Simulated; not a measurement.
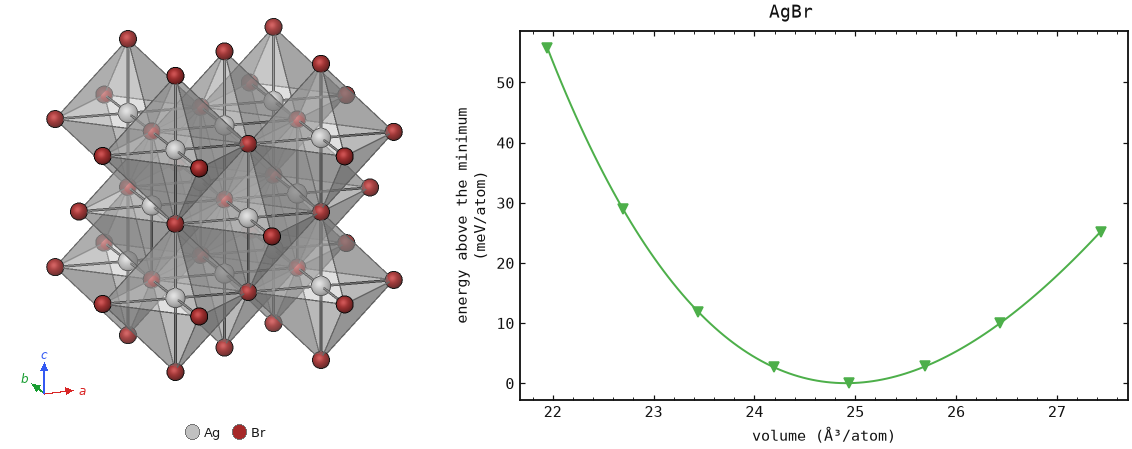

The plot gives the computed energy above the minimum against volume for AgBr, space group Fm-3m (No. 225). The conventional cell is drawn beside the plot.

Starting cell:
```
Ag Br
1.0
     0.00000    2.92166    2.92166
     2.92166    0.00000    2.92166
     2.92166    2.92166    0.00000
Ag Br
1 1
Cartesian
  0.0000 0.0000 0.0000
  2.9217 2.9217 2.9217
```

Computed with an electronic-structure code: third-order Birch-Murnaghan fit to density functional energies at scaled volumes of the given relaxed cell, shape and atoms relaxed at each volume (as far as symmetry leaves them free); energies count from the fitted minimum; plane waves with PAW datasets, Γ-centred k mesh. Level: PBE, no spin polarisation.

| setting | value |
| --- | --- |
| wave cutoff | 420 eV |
| k mesh | 8×8×8 |
| occupations | Gaussian |
| smearing width | 0.02 eV |

From this curve and the settings, what does the calculation give for the pressure and gap on the k mesh at the same points?

The pressure falls from 6.89 GPa at volume 21.947 Å³/atom to −2.89 GPa at 27.434 Å³/atom, and changes sign near 24.91 Å³/atom. The gap on the k mesh stays open and runs from 0.672 eV at volume 21.947 Å³/atom to 0.744 eV at 27.434 Å³/atom, with its least value, 0.668 eV, at 22.695 Å³/atom.

```
volume (Å³/atom)  pressure (GPa)  gap on the k mesh (eV)
          21.947            6.89                   0.672
          22.695            4.63                   0.668
          23.443            2.77                   0.671
          24.191            1.22                   0.678
          24.940           -0.05                   0.689
          25.688           -1.10                   0.703
          26.436           -1.96                   0.719
          27.434           -2.89                   0.744
```

Note: a crossing between the sampled k points may be missed.

Wall time of the runs with 2 atoms in the input, where recorded: PBE single point (7 runs), 1.2 to 1.7 s each; PBE cell relaxation, 6 s. They ran on one thread of Arm Neoverse V2. Launch command: `dft run input.yaml --threads 1 --pin off --max-ram 2560MiB --backend cpu --events-out ev --progress --plain --runs-dir out`. This isn't a like-for-like benchmark. The hosts were shared, so the times are rough. The program was a development build.
